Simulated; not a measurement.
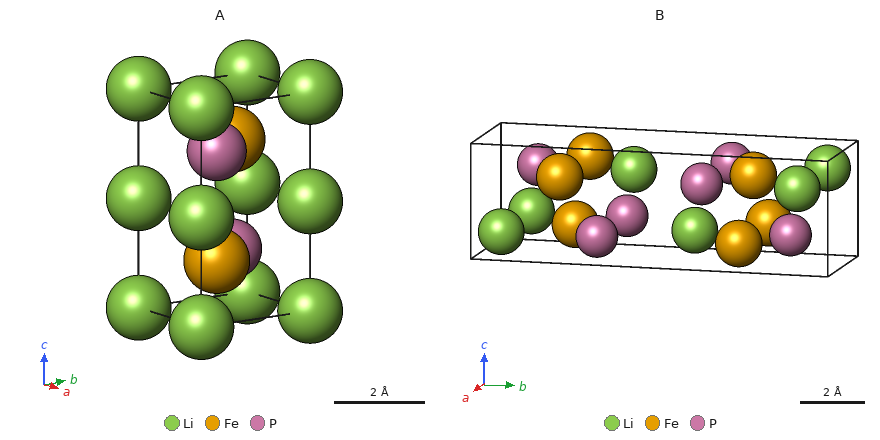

Two structures of LiFeP, each relaxed to rest (conventional cells in solid outline, small ones repeated, not to one scale). Method: DFT PBEsol, scalar-relativistic, plane waves, PAW, without spin polarisation (spin-restricted runs, not always the ground states).

Question: Describe A and B.

Answer: A: ZrBeSi type, P6_3/mmc. B: 12 atoms a cell on a base-centred orthorhombic lattice, Cmcm.

Question: Which is the more stable form at this level of theory?

Answer: B is lower, by 254 meV/atom at this level of theory (energies at zero smearing). Volumes: A 10.6, B 12.9 Å³/atom.

One or both may be structure types tried for this composition rather than known phases.

Time and hardware: of two timed runs behind this (PBEsol cell relaxation), the shorter took 52 s of wall time and the longer 4.2 min, on one thread of Arm Neoverse V1. Shared hosts; development build.
